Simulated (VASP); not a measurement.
System: GaSe, space group R3m (No. 160), 4 atoms in the primitive cell.

Space group R3m:H (No. 160). a = 3.774 Å, b = 3.774 Å, c = 26.114 Å, α = 90.00°, β = 90.00°, γ = 120.00°
```tsv
atom	site	symmetry	x	y	z
Se	3a	3m	0.3333	0.6667	0.0907
Se	3a	3m	0.0000	0.0000	0.2423
Ga	3a	3m	0.0000	0.0000	0.0465
Ga	3a	3m	0.6667	0.3333	0.2865
```

Level of theory: LDA, VASP PAW LDA potentials, release 64 (Se, Ga_d), no spin polarisation, no spin-orbit coupling, 8×8×8 k mesh, 520 eV cutoff; code VASP.

What will the band structure and density of states look like? The path is Γ–L–B1|B–Z–Γ–X|Q–F–P1–Z|L–P.

A semiconductor. The gap along this path is 1.11 eV, from the valence-band top between B and Z to the conduction-band bottom at Z; the smallest direct gap, at Z, is only slightly larger at 1.12 eV. At Z the top valence band lies only 0.01 eV lower. The top valence band spans 1.9 eV and the lowest conduction band 2.0 eV. The direct gaps are 3.36 eV at P, 1.12 eV at Z and 2.67 eV at Γ. Within the window shown, the tallest peak of the filled states lies 2.0 eV under the valence-band top, at about 4.4 states per eV and cell.

Spin-orbit coupling is left out, which matters for Se. LDA, GGA and most meta-GGA functionals understate gaps. Most measured crystals of this composition in the Crystallography Open Database have another space group (No. 187). In reduced coordinates of the cell that was run, L is (0.5, 0, 0), B1 is (0.5, 0.177, −0.177), B is (0.823, 0.5, 0.177), Z is (0.5, 0.5, 0.5), X is (0.339, 0, −0.339), Q is (0.661, 0.339, 0), F is (0.5, 0.5, 0), P1 is (0.661, 0.661, 0.177) and P is (0.823, 0.339, 0.339).

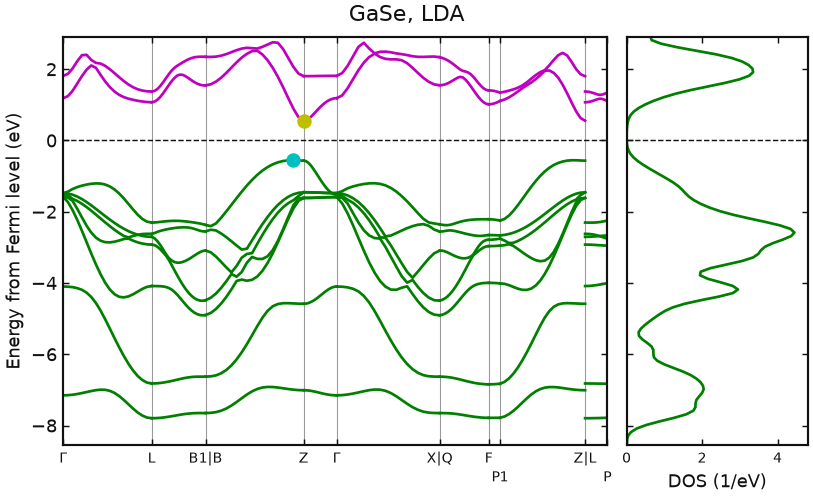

Band structure and density of states. Energies are counted from the Fermi level, put mid-gap where there is a gap. The DOS curve is built from the levels of the k mesh with Gaussians 0.55 eV wide, which also blur the band edges; ripples of that width can come from the mesh.

Time and hardware: the LDA band structure behind this (4 atoms in its input) took 36 min of wall time on one MPI rank of Intel Xeon Platinum 8259CL (Skylake/Cascade Lake). Command: `mpirun -np 1 vasp_std > vasp.out`. The host was shared, so the time is rough.
